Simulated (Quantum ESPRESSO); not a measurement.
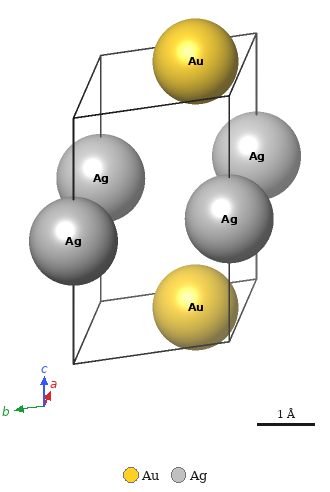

Figure 1. The structure as given in the input (spheres-only view of the cell of the calculation, seen at an oblique angle). An atom can appear more than once, as a periodic image.

Electronic-structure run of AgAu (part 1 of 2)

AgAu (P-6m2, 2 atoms in the cell), computed with Kohn-Sham DFT of a periodic cell, PBEsol, GBRV 1.5 PBEsol, no spin polarisation (Quantum ESPRESSO 7.5).

The structure derives from a Materials Project entry.

What the program printed:
```
This program is part of the open-source Quantum ESPRESSO suite
     for quantum simulation of materials; please cite
         "P. Giannozzi et al., J. Phys.:Condens. Matter 21 395502 (2009);
         "P. Giannozzi et al., J. Phys.:Condens. Matter 29 465901 (2017);
         "P. Giannozzi et al., J. Chem. Phys. 152 154105 (2020);
          URL
     in publications or presentations arising from this work. More details at

     Message from routine setup:
     using ibrav=0 with symmetry is DISCOURAGED, use correct ibrav instead

     K-points division:     npool     =       2
     Subspace diagonalization in iterative solution of the eigenvalue problem:
     a serial algorithm will be used

     G-vector sticks info
     --------------------
     sticks:   dense  smooth     PW     G-vecs:    dense   smooth      PW
     Sum         955     475    151                37913    13345    2297

     Using Slab Decomposition

     bravais-lattice index     =            0
     lattice parameter (alat)  =       8.0000  a.u.
     unit-cell volume          =     236.4855 (a.u.)^3
     number of atoms/cell      =            2
     number of atomic types    =            2
     number of electrons       =        30.00
     number of Kohn-Sham states=           22
     kinetic-energy cutoff     =      56.0000  Ry
     charge density cutoff     =     448.0000  Ry
     scf convergence threshold =      4.0E-10
     mixing beta               =       0.5000
     number of iterations used =            8  plain     mixing
     Exchange-correlation= SLA  PW   PSX  PSC
                           (   1   4  10   8   0   0   0)

     celldm(1)=   8.000000  celldm(2)=   0.000000  celldm(3)=   0.000000
     celldm(4)=   0.000000  celldm(5)=   0.000000  celldm(6)=   0.000000

     crystal axes: (cart. coord. in units of alat)
               a(1) = (   0.693333   0.000000   0.000000 )
               a(2) = (  -0.346666   0.600444   0.000000 )
               a(3) = (   0.000000   0.000000   1.109483 )

     reciprocal axes: (cart. coord. in units 2 pi/alat)
               b(1) = (  1.442309  0.832718 -0.000000 )
               b(2) = (  0.000000  1.665435  0.000000 )
               b(3) = (  0.000000 -0.000000  0.901321 )

     PseudoPot. # 1 for Au read from file:
     au_pbesol_v1.uspp.F.UPF
     Pseudo is Ultrasoft + core correction, Zval = 11.0
     Generated by new atomic code, or converted to UPF format
     Using radial grid of  985 points,  7 beta functions with:
                l(1) =   0
                l(2) =   0
                l(3) =   1
                l(4) =   1
                l(5) =   2
                l(6) =   2
                l(7) =   3
     Q(r) pseudized with  6 coefficients,  rinner =    1.900   1.900   1.900
                                                       1.900   1.900   1.900
                                                       1.900

     PseudoPot. # 2 for Ag read from file:
     ag_pbesol_v1.4.uspp.F.UPF
     Pseudo is Ultrasoft + core correction, Zval = 19.0
     Generated by new atomic code, or converted to UPF format
     Using radial grid of  887 points,  6 beta functions with:
                l(1) =   0
                l(2) =   0
                l(3) =   1
                l(4) =   1
                l(5) =   2
                l(6) =   2
     Q(r) pseudized with  6 coefficients,  rinner =    1.300   1.300   1.300
                                                       1.300   1.300

     atomic species   valence    mass     pseudopotential
     Au               11.00   196.96660     Au( 1.00)
     Ag               19.00   107.86820     Ag( 1.00)

     12 Sym. Ops. (no inversion) found

   Cartesian axes

     site n.     atom                  positions (alat units)
         1        Au     tau(   1) = (   0.3466663   0.2001479   0.0000000  )
         2        Ag     tau(   2) = (   0.0000000   0.0000000   0.5547415  )

     number of k points=    56  Fermi-Dirac smearing, width (Ry)=  0.0037
                       cart. coord. in units 2pi/alat
        k(    1) = (   0.0000000   0.0000000   0.0000000), wk =   0.0033333
        k(    2) = (   0.0000000   0.0000000   0.1502201), wk =   0.0066667
        k(    3) = (   0.0000000   0.0000000   0.3004402), wk =   0.0066667
        k(    4) = (   0.0000000   0.0000000  -0.4506603), wk =   0.0033333
        k(    5) = (   0.0000000   0.1665435   0.0000000), wk =   0.0200000
        k(    6) = (   0.0000000   0.1665435   0.1502201), wk =   0.0400000
        k(    7) = (   0.0000000   0.1665435   0.3004402), wk =   0.0400000
        k(    8) = (   0.0000000   0.1665435  -0.4506603), wk =   0.0200000
        k(    9) = (   0.0000000   0.3330870   0.0000000), wk =   0.0200000
        k(   10) = (   0.0000000   0.3330870   0.1502201), wk =   0.0400000
        k(   11) = (   0.0000000   0.3330870   0.3004402), wk =   0.0400000
        k(   12) = (   0.0000000   0.3330870  -0.4506603), wk =   0.0200000
        k(   13) = (   0.0000000   0.4996306   0.0000000), wk =   0.0200000
        k(   14) = (   0.0000000   0.4996306   0.1502201), wk =   0.0400000
        k(   15) = (   0.0000000   0.4996306   0.3004402), wk =   0.0400000
        k(   16) = (   0.0000000   0.4996306  -0.4506603), wk =   0.0200000
        k(   17) = (   0.0000000   0.6661741   0.0000000), wk =   0.0200000
        k(   18) = (   0.0000000   0.6661741   0.1502201), wk =   0.0400000
        k(   19) = (   0.0000000   0.6661741   0.3004402), wk =   0.0400000
        k(   20) = (   0.0000000   0.6661741  -0.4506603), wk =   0.0200000
        k(   21) = (   0.0000000  -0.8327176   0.0000000), wk =   0.0100000
        k(   22) = (   0.0000000  -0.8327176   0.1502201), wk =   0.0200000
        k(   23) = (   0.0000000  -0.8327176   0.3004402), wk =   0.0200000
        k(   24) = (   0.0000000  -0.8327176  -0.4506603), wk =   0.0100000
        k(   25) = (   0.1442309   0.2498153   0.0000000), wk =   0.0200000
        k(   26) = (   0.1442309   0.2498153   0.1502201), wk =   0.0400000
        k(   27) = (   0.1442309   0.2498153   0.3004402), wk =   0.0400000
        k(   28) = (   0.1442309   0.2498153  -0.4506603), wk =   0.0200000
        k(   29) = (   0.1442309   0.4163588   0.0000000), wk =   0.0400000
        k(   30) = (   0.1442309   0.4163588   0.1502201), wk =   0.0800000
        k(   31) = (   0.1442309   0.4163588   0.3004402), wk =   0.0800000
        k(   32) = (   0.1442309   0.4163588  -0.4506603), wk =   0.0400000
        k(   33) = (   0.1442309   0.5829023   0.0000000), wk =   0.0400000
        k(   34) = (   0.1442309   0.5829023   0.1502201), wk =   0.0800000
        k(   35) = (   0.1442309   0.5829023   0.3004402), wk =   0.0800000
        k(   36) = (   0.1442309   0.5829023  -0.4506603), wk =   0.0400000
        k(   37) = (   0.1442309   0.7494458   0.0000000), wk =   0.0400000
        k(   38) = (   0.1442309   0.7494458   0.1502201), wk =   0.0800000
        k(   39) = (   0.1442309   0.7494458   0.3004402), wk =   0.0800000
        k(   40) = (   0.1442309   0.7494458  -0.4506603), wk =   0.0400000
        k(   41) = (   0.2884618   0.4996306   0.0000000), wk =   0.0200000
        k(   42) = (   0.2884618   0.4996306   0.1502201), wk =   0.0400000
        k(   43) = (   0.2884618   0.4996306   0.3004402), wk =   0.0400000
        k(   44) = (   0.2884618   0.4996306  -0.4506603), wk =   0.0200000
        k(   45) = (   0.2884618   0.6661741   0.0000000), wk =   0.0400000
        k(   46) = (   0.2884618   0.6661741   0.1502201), wk =   0.0800000
        k(   47) = (   0.2884618   0.6661741   0.3004402), wk =   0.0800000
        k(   48) = (   0.2884618   0.6661741  -0.4506603), wk =   0.0400000
        k(   49) = (   0.2884618   0.8327176   0.0000000), wk =   0.0200000
        k(   50) = (   0.2884618   0.8327176   0.1502201), wk =   0.0400000
        k(   51) = (   0.2884618   0.8327176   0.3004402), wk =   0.0400000
        k(   52) = (   0.2884618   0.8327176  -0.4506603), wk =   0.0200000
        k(   53) = (   0.4326928   0.7494458   0.0000000), wk =   0.0200000
        k(   54) = (   0.4326928   0.7494458   0.1502201), wk =   0.0400000
        k(   55) = (   0.4326928   0.7494458   0.3004402), wk =   0.0400000
        k(   56) = (   0.4326928   0.7494458  -0.4506603), wk =   0.0200000

     Dense  grid:    37913 G-vectors     FFT dimensions: (  40,  40,  60)

     Smooth grid:    13345 G-vectors     FFT dimensions: (  27,  27,  45)

     Check: negative core charge=   -0.000002

     Initial potential from superposition of free atoms

     starting charge      29.4998, renormalised to      30.0000
     Starting wfcs are   22 randomized atomic wfcs

     Self-consistent Calculation

     iteration #  1     ecut=    56.00 Ry     beta= 0.50
     Davidson diagonalization with overlap
     ethr =  1.00E-02,  avg # of iterations =  5.0

     total energy              =    -410.00003432 Ry
     estimated scf accuracy    <       0.86695089 Ry

     iteration #  2     ecut=    56.00 Ry     beta= 0.50
     Davidson diagonalization with overlap
     ethr =  2.89E-03,  avg # of iterations =  2.0

     total energy              =    -410.25644303 Ry
     estimated scf accuracy    <       0.23241936 Ry

     iteration #  3     ecut=    56.00 Ry     beta= 0.50
     Davidson diagonalization with overlap
     ethr =  7.75E-04,  avg # of iterations =  2.0

     total energy              =    -410.30134502 Ry
     estimated scf accuracy    <       0.01714996 Ry

     iteration #  4     ecut=    56.00 Ry     beta= 0.50
     Davidson diagonalization with overlap
     ethr =  5.72E-05,  avg # of iterations =  2.5

     total energy              =    -410.30497154 Ry
     estimated scf accuracy    <       0.00135294 Ry

     iteration #  5     ecut=    56.00 Ry     beta= 0.50
     Davidson diagonalization with overlap
     ethr =  4.51E-06,  avg # of iterations =  4.0

     total energy              =    -410.30527386 Ry
     estimated scf accuracy    <       0.00024849 Ry

     iteration #  6     ecut=    56.00 Ry     beta= 0.50
     Davidson diagonalization with overlap
     ethr =  8.28E-07,  avg # of iterations =  2.0

     total energy              =    -410.30530905 Ry
     estimated scf accuracy    <       0.00000517 Ry

     iteration #  7     ecut=    56.00 Ry     beta= 0.50
     Davidson diagonalization with overlap
     ethr =  1.72E-08,  avg # of iterations =  3.5

     total energy              =    -410.30531133 Ry
     estimated scf accuracy    <       0.00000108 Ry

     iteration #  8     ecut=    56.00 Ry     beta= 0.50
     Davidson diagonalization with overlap
     ethr =  3.59E-09,  avg # of iterations =  2.0

     total energy              =    -410.30531164 Ry
     estimated scf accuracy    <       0.00000010 Ry

     iteration #  9     ecut=    56.00 Ry     beta= 0.50
     Davidson diagonalization with overlap
     ethr =  3.23E-10,  avg # of iterations =  2.2

     End of self-consistent calculation

          k = 0.0000 0.0000 0.0000 (  1725 PWs)   bands (ev):

   -76.0827 -39.5807 -39.5300 -39.5300   6.8970   9.1950  11.1615  11.1615
    11.1833  11.5320  11.5320  11.7512  11.7512  13.1737  13.1737  15.1874
    19.1696  30.4849  32.9736  33.1700  33.1936  33.1936

          k = 0.0000 0.0000 0.1502 (  1713 PWs)   bands (ev):

   -76.0826 -39.5808 -39.5300 -39.5300   7.1027   9.2463  11.0941  11.0941
    11.1237  11.4251  11.4251  11.9566  11.9566  13.1562  13.1562  13.9534
    20.8086  30.2666  32.2151  33.1884  33.1885  33.2812

          k = 0.0000 0.0000 0.3004 (  1689 PWs)   bands (ev):

   -76.0826 -39.5810 -39.5300 -39.5300   7.6273   9.3529  11.0192  11.0339
    11.0339  11.2518  11.2518  12.2168  12.2981  12.2981  13.0751  13.0751
    23.7999  29.6705  30.9258  32.0954  33.3401  33.3401

          k = 0.0000 0.0000-0.4507 (  1654 PWs)   bands (ev):

   -76.0826 -39.5811 -39.5299 -39.5299   8.0005   9.3980  11.0523  11.0523
    11.1375  11.1375  11.1712  11.2029  12.4994  12.4994  12.9829  12.9829
    26.7438  27.4612  30.4726  31.4523  33.7553  33.7554

          k = 0.0000 0.1665 0.0000 (  1705 PWs)   bands (ev):

   -76.0818 -39.5795 -39.5400 -39.5325   7.1840   9.3696  10.9278  11.3078
    11.3594  11.5128  11.5921  11.6616  11.6989  12.5803  13.2105  16.1331
    19.2025  29.8681  31.3557  31.7102  33.2245  33.9986

          k = 0.0000 0.1665 0.1502 (  1692 PWs)   bands (ev):

   -76.0818 -39.5796 -39.5399 -39.5325   7.3856   9.4301  10.9286  11.2000
    11.2186  11.3035  11.5496  11.8925  11.9371  12.4649  13.1805  14.9044
    20.9549  29.8894  31.2118  31.8741  32.6378  33.2628

          k = 0.0000 0.1665 0.3004 (  1689 PWs)   bands (ev):

   -76.0817 -39.5798 -39.5400 -39.5325   7.9032   9.5604  10.9234  10.9909
    11.0452  11.1530  11.3840  11.8329  12.2937  12.3945  13.0685  13.6281
    23.9660  29.7365  30.7431  31.4479  32.2610  32.4016

          k = 0.0000 0.1665-0.4507 (  1668 PWs)   bands (ev):

   -76.0817 -39.5799 -39.5399 -39.5325   8.2793   9.6150  10.8039  10.8115
    11.1731  11.2065  11.2705  11.2942  12.5161  12.6542  12.9459  13.1733
    26.9717  27.5486  30.5037  30.8830  32.4604  32.5293

          k = 0.0000 0.3331 0.0000 (  1677 PWs)   bands (ev):

   -76.0794 -39.5765 -39.5660 -39.5391   7.9693   9.7160  10.7317  11.0319
    11.2722  11.4509  11.6973  11.8551  11.9975  12.1763  13.2842  17.8681
    19.3527  26.4762  29.5337  31.7286  32.1881  33.3823

          k = 0.0000 0.3331 0.1502 (  1681 PWs)   bands (ev):

   -76.0795 -39.5766 -39.5660 -39.5391   8.1437   9.7953  10.7479  10.9317
    11.1253  11.4071  11.7655  11.7720  12.1816  12.1961  13.2284  16.2027
    21.4419  26.6969  29.8280  30.9548  31.5769  32.9602

          k = 0.0000 0.3331 0.3004 (  1680 PWs)   bands (ev):

   -76.0794 -39.5767 -39.5660 -39.5392   8.5946   9.9762  10.5447  10.8156
    10.9655  11.4149  11.5757  11.7000  12.4024  12.5801  13.0565  14.5223
    24.3992  27.3435  29.4381  30.6767  30.6890  32.3274

          k = 0.0000 0.3331-0.4507 (  1668 PWs)   bands (ev):

   -76.0794 -39.5768 -39.5660 -39.5391   8.9420   9.9654  10.5115  10.5605
    11.2074  11.2549  11.4974  11.5663  12.6410  12.8573  13.0468  13.6239
    27.3585  27.4472  28.3524  28.7548  32.0106  32.0886

          k = 0.0000 0.4996 0.0000 (  1680 PWs)   bands (ev):

   -76.0766 -39.5983 -39.5728 -39.5473   8.8942   9.7253  10.3601  10.9779
    11.2226  11.3462  11.7098  12.2007  12.5844  12.8593  13.3456  19.7868
    19.8273  22.8487  27.5828  29.7851  29.9477  32.3326

          k = 0.0000 0.4996 0.1502 (  1672 PWs)   bands (ev):

   -76.0766 -39.5982 -39.5728 -39.5473   8.9486   9.7967  10.4337  10.7705
    11.2750  11.3012  11.9987  12.1963  12.5660  12.8112  13.2818  17.4960
    22.1217  23.3752  27.9500  28.0518  31.2380  32.3710

          k = 0.0000 0.4996 0.3004 (  1671 PWs)   bands (ev):

   -76.0766 -39.5982 -39.5729 -39.5473   9.1163   9.9160  10.2531  10.6590
    11.4402  11.5180  12.1021  12.1142  12.7593  12.8800  13.1371  15.5324
    23.4401  25.2981  26.6974  28.9846  30.9260  32.4049

          k = 0.0000 0.4996-0.4507 (  1670 PWs)   bands (ev):

   -76.0766 -39.5982 -39.5729 -39.5474   9.2831   9.7607  10.3850  10.4742
    11.7578  11.8250  11.8260  11.9002  12.7819  13.0402  13.5804  14.2990
    24.4158  24.8761  28.6476  28.7046  30.3633  30.7246

          k = 0.0000 0.6662 0.0000 (  1666 PWs)   bands (ev):

   -76.0743 -39.6242 -39.5697 -39.5539   9.2488   9.6185   9.9047  11.0553
    11.5153  11.5414  11.7147  12.6364  13.3797  13.5082  13.9592  19.3723
    20.8851  21.7556  26.1719  26.2497  27.9300  31.2940

          k = 0.0000 0.6662 0.1502 (  1668 PWs)   bands (ev):

   -76.0743 -39.6242 -39.5697 -39.5539   9.1675   9.5785  10.2238  10.7555
    11.1665  11.6428  12.5094  12.6218  13.1796  13.5479  13.8661  18.5861
    20.0489  23.2421  25.6847  26.5807  29.0754  31.4446

          k = 0.0000 0.6662 0.3004 (  1664 PWs)   bands (ev):

   -76.0743 -39.6241 -39.5697 -39.5540   9.1222   9.6454  10.1790  10.4551
    11.4759  11.9968  12.4766  12.8816  13.1617  13.5587  13.8913  16.7167
    20.4938  22.8296  27.1884  27.6988  30.1805  31.1905

          k = 0.0000 0.6662-0.4507 (  1668 PWs)   bands (ev):

   -76.0743 -39.6241 -39.5698 -39.5540   9.2004   9.5093  10.2263  10.3044
    11.7945  12.1716  12.5372  12.8098  12.8619  13.5575  14.6864  15.4108
    21.0698  22.0213  29.0212  29.2453  29.4654  29.6687

          k = 0.0000-0.8327 0.0000 (  1654 PWs)   bands (ev):

   -76.0734 -39.6341 -39.5686 -39.5565   9.2315   9.6095   9.7477  10.9947
    11.4828  11.6756  12.0112  12.8118  13.3899  13.7861  15.7094  16.9729
    22.0270  22.8335  24.1564  25.6409  26.8280  30.9218

          k = 0.0000-0.8327 0.1502 (  1670 PWs)   bands (ev):

   -76.0734 -39.6341 -39.5686 -39.5565   9.1475   9.4727  10.1561  10.7662
    11.1143  11.7574  12.7665  12.8011  13.2005  13.7907  15.6470  16.9295
    20.8948  21.8962  26.0372  26.0646  27.5413  31.1044

          k = 0.0000-0.8327 0.3004 (  1672 PWs)   bands (ev):
```

Run time: the PBEsol band structure behind this (2 atoms in its input) took 41 s (wall time) on 2 MPI ranks of Arm Neoverse V2. The host was shared, so the time is rough.
